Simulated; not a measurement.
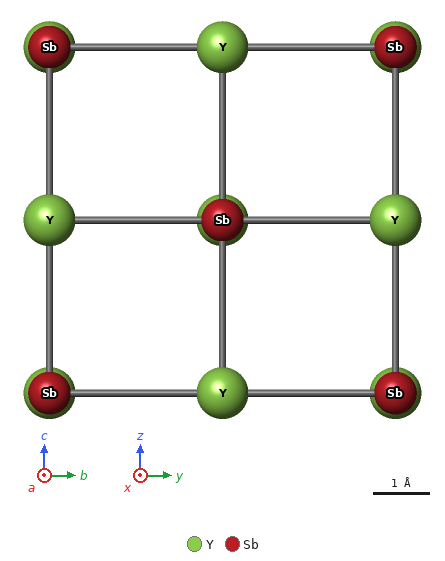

A scan of solid YSb (Fm-3m): the ratio of the cell's length along z to its lengths across, counted as 1 for the reference, is changed at fixed volume (a tetragonal or Bain path), with the atoms kept at their fractional coordinates. x, y and z are the Cartesian axes of the input. The picture shows the reference cell. A ball-and-stick model of the conventional cell (4 times the calculation's cell), seen along the a axis. Lengths and directions refer to the drawn axes.

Level of theory: DFT PBEsol, scalar-relativistic, plane waves, PAW. Set-up: plane-wave cutoff 420 eV; k-point mesh 14 × 14 × 14; occupations gaussian; smearing width 0.15 eV; no spin polarisation. Energies (free energies at the smearing named) are counted from the cell as listed in its source, which wasn't relaxed.

```xyz
2
Lattice="0.0000 3.0950 3.0950 3.0950 0.0000 3.0950 3.0950 3.0950 0.0000" Properties=species:S:1:pos:R:3 pbc="T T T"
Y     3.0950    3.0950    3.0950
Sb    0.0000    0.0000    0.0000
```

Give the energy at each point (the relative ratio: 0.650, 0.707, 0.780, 0.850, 0.920, 0.960, 1.000, 1.050, 1.100, 1.200, 1.300, 1.414, 1.500).

Answer.
```
axial ratio over its reference value  E − E(ref) (meV/atom)
                               0.650                   2763
                               0.707                   1590
                               0.780                    697
                               0.850                    258
                               0.920                     60
                               0.960                     13
                               1.000                      0
                               1.050                     17
                               1.100                     62
                               1.200                    211
                               1.300                    419
                               1.414                    717
                               1.500                    978
```

The lowest computed point lies at the relative ratio 1.00 (0 meV/atom). The end points stand at 2763 meV/atom (0.65) and 978 meV/atom (1.50). The unrelaxed reference is under a pressure of −2.2 GPa. The distortion takes the space group from Fm-3m to I4/mmm. At the relative ratio 1.50 the cell of the drawing goes a 6.190 → 5.407 Å, b 6.190 → 5.407 Å, c 6.190 → 8.111 Å.

Cost: 12 of the runs behind this (PBEsol single point; inputs of 2 atoms) took 6.9 to 15 s of wall time each (median 12 s), on one thread of Arm Neoverse V1. Launch command: `dft run input.yaml --threads 1 --pin off --max-ram 2560MiB --backend cpu --events-out ev --progress --plain --runs-dir out`. The hosts were shared, so the times are rough. The program was a development build.
